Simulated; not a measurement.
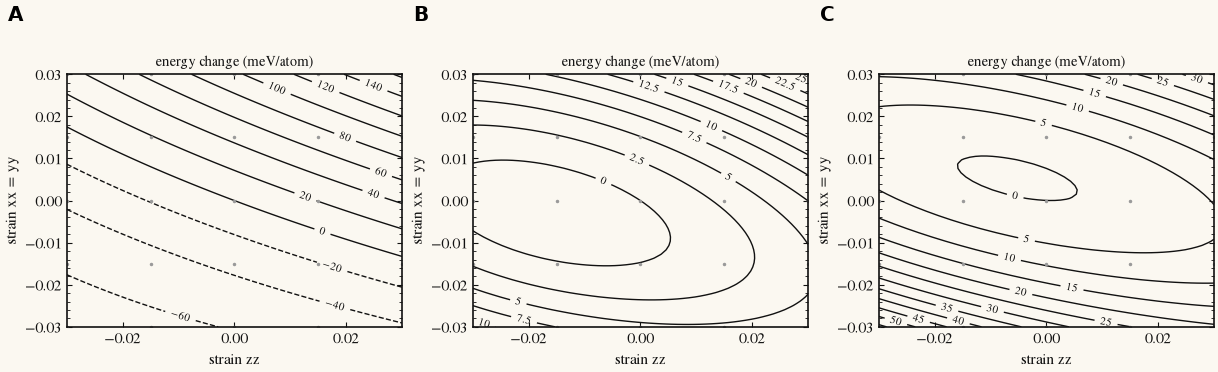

Each panel shows the map of the energy change over strain zz and strain xx = yy for one of these solids: Hf, Im-3m (No. 229), 23.5 Å³/atom; LiPb, R-3m (No. 166), 22.2 Å³/atom; Sb, R-3m (No. 166), 30.0 Å³/atom.

Method: biaxial strain in the xy plane and strain along z of a crystal, fractional coordinates fixed, by plane-wave density functional theory with PAW datasets, free energies less that of the undisturbed cell. Level: PBEsol, no spin polarisation.

Q: Which panel belongs to which solid?

A: A is Hf (energy change from −67 meV/atom to 163 meV/atom); B is LiPb (energy change from −1.35 meV/atom to 26.49 meV/atom); C is Sb (energy change from 0.00 meV/atom to 56.41 meV/atom).

For Hf, limits of the calculation: reference crystal is not relaxed.

For LiPb, limits of the calculation: reference crystal is not relaxed.

For Sb, limits of the calculation: reference crystal is not relaxed.

Cost: 73 of the runs behind this (PBEsol single point) took 4.3 to 15 s of wall time each (median 9.8 s), on one thread of Arm Neoverse V1. The hosts were shared, so the times are rough. The program was a development build.
